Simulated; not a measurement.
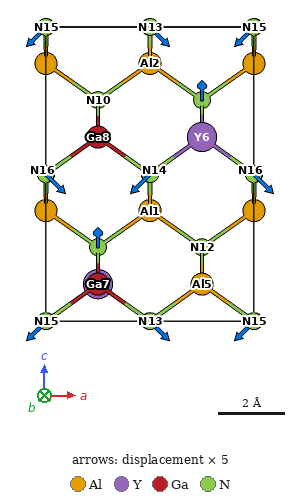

A relaxation of a crystal of YAl$_{5}$Ga$_{2}$N$_{8}$ (set up in I-4m2). The starting structure is drawn; blue arrows show the displacements (the part carried along by the change of the cell is left out), 5 times their true length.

The picture is a ball-and-stick view of the conventional cell (2 times the calculation's cell) (origin shifted), seen along the b axis. Lengths and directions refer to the drawn axes.

Case: 1 of 6 Al sites taken by Y, cell and atoms relaxed.

Level of theory: DFT PBEsol, scalar-relativistic, plane waves, PAW.

Input file:
```yaml
crystal:
  lattice:
    - [-4.5142680576, 4.5142680576, 0.0]
    - [0.0, 4.5142680576, -4.5142680576]
    - [-4.5142680576, 0.0, -4.5142680576]
  atoms:
    - { symbol: Al, position: [0.5, 0.0, 0.0] }
    - { symbol: Al, position: [0.0, 0.5, 0.5] }
    - { symbol: Al, position: [0.5, 0.5, 0.0] }
    - { symbol: Al, position: [0.0, 0.0, 0.5] }
    - { symbol: Al, position: [0.0, 0.5, 0.0] }
    - { symbol: "Y", position: [0.5, 0.0, 0.5] }
    - { symbol: Ga, position: [0.5, 0.5, 0.5] }
    - { symbol: Ga, position: [0.0, 0.0, 1.0] }
    - { symbol: "N", position: [0.6257593511, 0.1227219467, 0.6257593511] }
    - { symbol: "N", position: [0.1257593511, 0.6227219467, 0.1257593511] }
    - { symbol: "N", position: [0.6257593511, 0.6257593511, 0.6257593511] }
    - { symbol: "N", position: [0.1257593511, 0.1257593511, 0.1257593511] }
    - { symbol: "N", position: [0.1227219467, 0.6257593511, 0.6257593511] }
    - { symbol: "N", position: [0.6227219467, 0.1257593511, 0.1257593511] }
    - { symbol: "N", position: [0.6257593511, 0.6257593511, 0.1227219467] }
    - { symbol: "N", position: [0.1257593511, 0.1257593511, 0.6227219467] }
basis:
  ecutwfc: 420
kpoints:
  mp_grid: { grid: [8, 8, 8] }
hamiltonian:
  xc: pbesol
scf:
  occupations: { method: gaussian, width: 0.01 }
output:
  forces: true
  stress: true
  eigenvalues: true
relax:
  adjacent_minimum: "off"
  f_tol: 0.015
  max_steps: 60
  cell: { stress_tol: 0.15 }
```

Command:
```bash
dft run input.yaml --threads 2 --pin off --max-ram 5120MiB --backend cpu --events-out ev --progress --plain --runs-dir out
```

**Which element moves most?**

Nitrogen: up to 0.18 Å, against 0.02 Å for aluminium.

**Describe the change and its energy.**

The largest moves relative to the cell, 0.18 Å, are those of N9, N11, N14 and N16. N16 goes along [3 0 −2]. By element the largest moves are N 0.18 Å, Al 0.02 Å, Ga 0.02 Å. Y stays in place. The volume changes by +0.7 %, with a = b unchanged at 6.384 Å, c 9.029 → 9.091 Å (+0.7 %). Some distances before and after: Y6–N11 1.951 → 2.130 Å, Al1–N14 1.951 → 1.875 Å, Ga7–N13 1.967 → 2.011 Å, Ga7–N11 1.967 → 1.937 Å. Bond angles that change, for instance: N14–Ga8–N16 109.5° → 99.6°, N11–Al2–N16 109.8° → 101.4°, Y6–N14–Ga8 109.1° → 103.3°. The space group stays I-4m2 (No. 119). After 3 accepted moves (4 points after the start) the energy has fallen by 2.113 eV per cell of the calculation. The largest force component goes from 4 to 0.015 eV/Å. The pressure goes from 5.49 to 0.08 GPa. The SCF was repeated once at an unchanged geometry on a basis and grid sized afresh for the cell, which shifted the energy by 4.0 meV per cell of the calculation at most. Cost: 3.6 min on 2 threads of Arm Neoverse V1 (shared host), peak memory 0.84 GiB.
